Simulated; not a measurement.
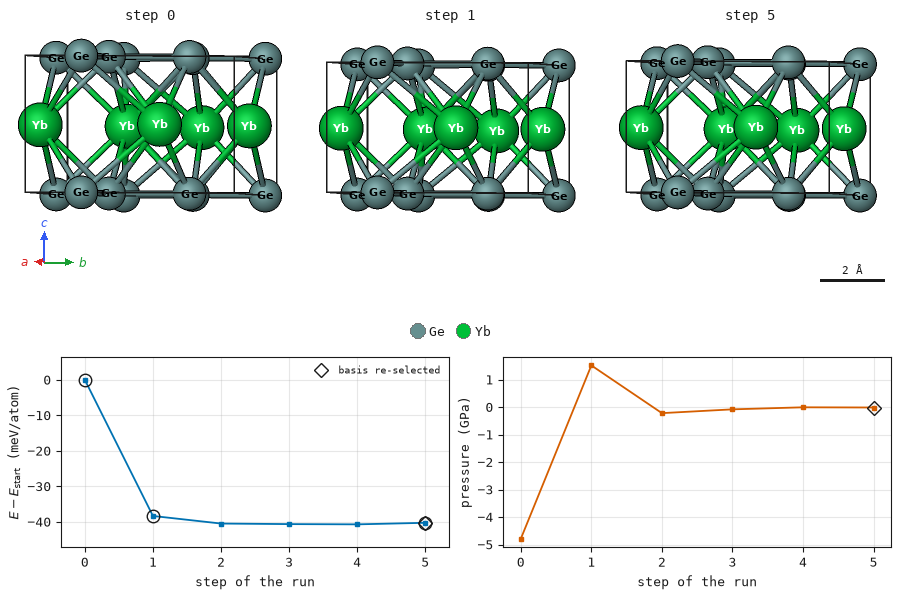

Frames of a relaxation of a crystal of Yb3Ge5 (set up in P-62m), marked on the history of the run. Style: ball-and-stick. Shown: the cell of the calculation, from a free direction.

These are results of DFT PBEsol, scalar-relativistic, plane waves, PAW, not measurements. Settings: plane-wave cutoff 420 eV; k-point mesh 6 × 6 × 8; occupations gaussian; smearing width 0.05 eV; no spin polarisation; cell and atoms relaxed; force threshold 0.005 eV/Å; at most 80 steps.

Q: What happens along the run?

A: The largest moves relative to the cell, 0.11 Å, are those of Ge atoms. By element the largest moves are Ge 0.11 Å, Yb 0.03 Å. Cell: a = b 6.974 → 6.766 Å (−3.0 %), c 4.314 → 4.144 Å (−4.0 %). Volume −9.6 %. Some distances before and after: Ge–Yb 3.115 → 3.004 Å, Ge–Yb 3.386 → 3.331 Å, Ge–Ge 2.581 → 2.572 Å. The space group stays P-62m (No. 189). After 4 accepted moves (5 points after the start) the energy has fallen by 40.3 meV per atom. Largest force component: 0.14 eV/Å at the start, 0.0023 eV/Å at the end. The pressure goes from −4.79 to −0.01 GPa. The SCF was repeated once at an unchanged geometry on a basis and grid sized afresh for the cell, which shifted the energy by 0.4 meV per atom at most. The run took 90 s on 8 threads of Arm Neoverse V1, with other jobs on the host, peak memory 1.2 GiB. Energy changes below include the shifts from bases selected anew. From step 0 to 1: Ge atoms move most (0.11 Å), volume −11.6 %, energy −38.3 meV per atom. From step 1 to 5: Yb atoms move most (0.02 Å), volume +2.2 %, energy −1.9 meV per atom.

| step | E − E(0), meV/atom | largest force component, eV/Å | pressure, GPa | volume, Å³/atom | note |
| --- | --- | --- | --- | --- | --- |
| 0 | 0.00 | 0.1424 | -4.79 | 22.716 |  |
| 1 | -38.34 | 0.1006 | 1.52 | 20.091 |  |
| 2 | -40.48 | 0.0478 | -0.22 | 20.624 |  |
| 3 | -40.63 | 0.0315 | -0.08 | 20.549 |  |
| 4 | -40.70 | 0.0025 | -0.01 | 20.535 |  |
| 5 | -40.27 | 0.0023 | -0.01 | 20.535 | same geometry, new basis |

Limits of the set-up: 4f states are treated without a Hubbard U.
